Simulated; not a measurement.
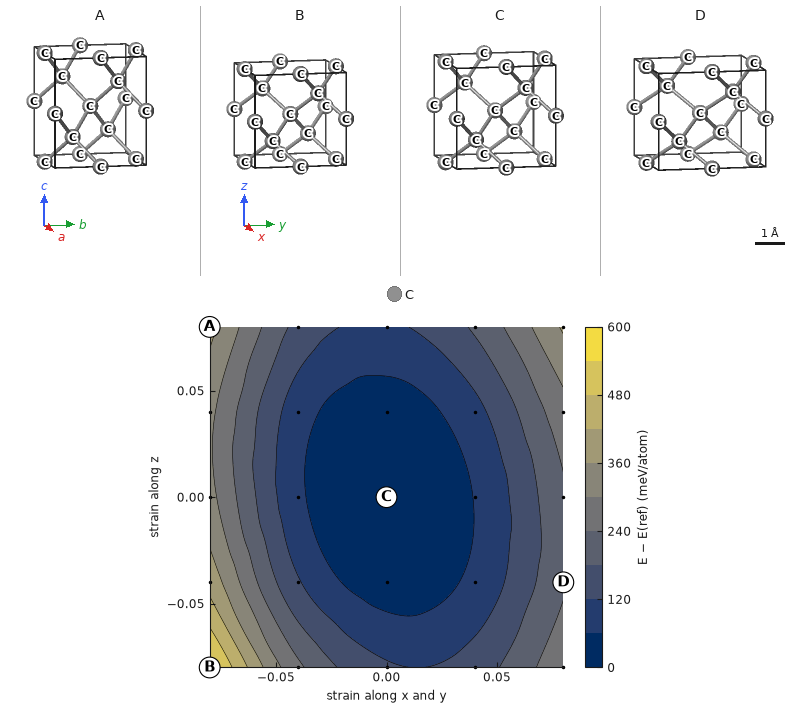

Crystalline C (Fd-3m): the cell is strained equally along x and y and separately along z, with the atoms kept at their fractional coordinates. x, y and z are the Cartesian axes of the input. The map is interpolated between the computed points (dots). The lettered frames are marked on it. A ball-and-stick model of the conventional cell (4 times the calculation's cell), seen slightly off an axis. Lengths and directions refer to the drawn axes.

These are results of DFT PBEsol, scalar-relativistic, plane waves, PAW, not measurements. Set-up: plane-wave cutoff 420 eV; k-point mesh 12 × 12 × 12; occupations gaussian; smearing width 0.05 eV; no spin polarisation. Energies (free energies at the smearing named) are counted from the relaxed crystal.

Q: Describe the energy landscape.

A: In pairs of (strain along x and y; strain along z): the lowest computed point lies at (0.000, 0.000) (0 meV/atom), the highest at (−0.080, −0.080) (564 meV/atom). The valley is tilted: raising the in-plane strain is made harder by raising the strain along z. Over the ranges scanned the energy rises more along the first axis, the in-plane strain. The pressure runs from −67.3 GPa at (0.080, 0.080) to 176.3 GPa at (−0.080, −0.080). The frames lie at A (−0.080, 0.080): 377 meV/atom, B (−0.080, −0.080): 564 meV/atom, C (0.000, 0.000): 0 meV/atom, D (0.080, −0.040): 231 meV/atom.

Run times: 25 of the runs behind this (PBEsol single point; inputs of 2 atoms) took 0.77 to 2.5 s of wall time each (median 1.6 s), on one thread (processor not recorded). The program was a development build.
